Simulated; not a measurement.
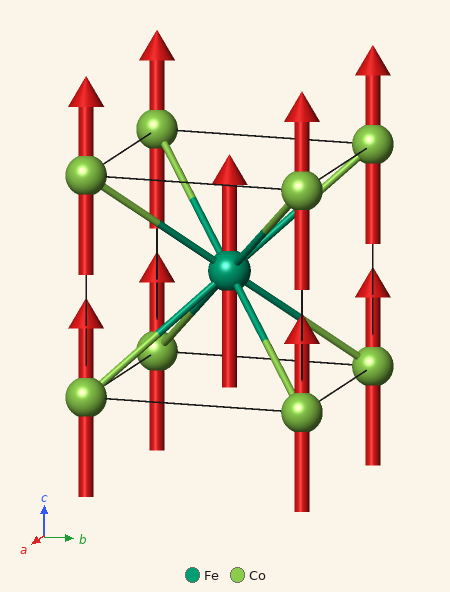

This ball-and-stick model is shown slightly off an axis. Thin lines show the simulation cell, with boundary atoms drawn in all their periodic places. Arrows are the site magnetic moments above 0.25 μB; longer means larger, and red and blue are up and down (without spin-orbit coupling the axis itself is arbitrary).

This is the state reached for FeCo. Run with an electronic-structure code, DFT r2SCAN, scalar-relativistic, plane waves, PAW and these settings: wavefunction cutoff 500 eV, Brillouin-zone sampling on a 12×12×12 mesh, Gaussian smearing of 0.05 eV, collinear spins.

Name the magnetic order and give the moments.

Ferromagnetic (within this cell). Site moments: 1 Fe +3.1 μB and 1 Co +2.0 μB. The net spin moment of the whole cell is 4.8 μB.

Its origin is a structure as deposited in the Crystallography Open Database. Earlier steps of the study may have refined or changed the cell and positions. An electronic-structure calculation with the program was run on it.

Timing: the r2SCAN single point behind this (2 atoms in its input) took 6 s of wall time on 4 threads of Arm Neoverse V2, with a peak memory of 0.47 GiB. The host was shared, so the time is rough. The program was a development build.
